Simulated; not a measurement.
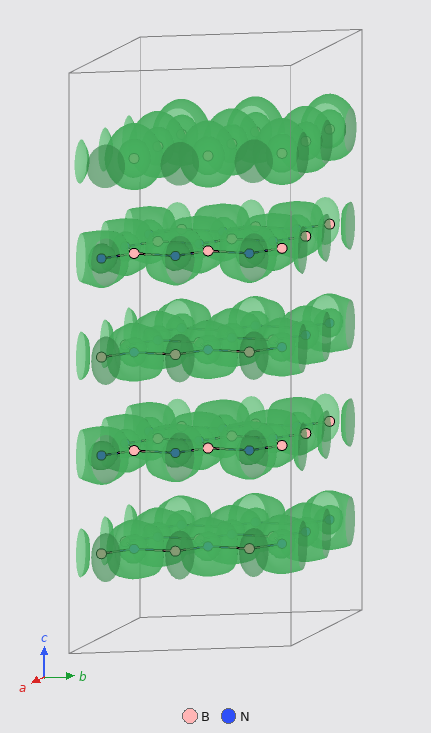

*B5N4 (slab). Isosurface of the ELF at 0.7 (green), seen slightly off an axis. Only the valence region is drawn (cores and ρ < 0.01 e/Å³ removed). Sticks mark near contacts.*

The SCF solution may not be the lowest one; the program warned that a starting moment wasn't kept; spin-polarised, but the moments vanished.

Level of theory: DFT PBE+D3(BJ), scalar-relativistic, plane waves, PAW.

Core electrons are frozen (PAW), and the valence fields are smoothed inside the atomic spheres.

Question: What do the ELF domains correspond to?

Answer: At this value the surface marks out four regions on N in which the atom's valence shell and bonds are merged and one region wrapped around B (its valence shell), counted in one cell of 9 atoms. Counts are for one cell; the picture repeats the cell along the surface.

Values along some short contacts:
B–N (1.45 Å): the ELF peaks at about 0.95 between the atoms.

Time and hardware: the PBE+D3(BJ) relaxation behind this (9 atoms in its input) took 3.6 min (wall time) on 2 threads of Arm Neoverse V2, with a peak memory of 0.46 GiB. The host was shared, so the time is rough. The program was a development build.
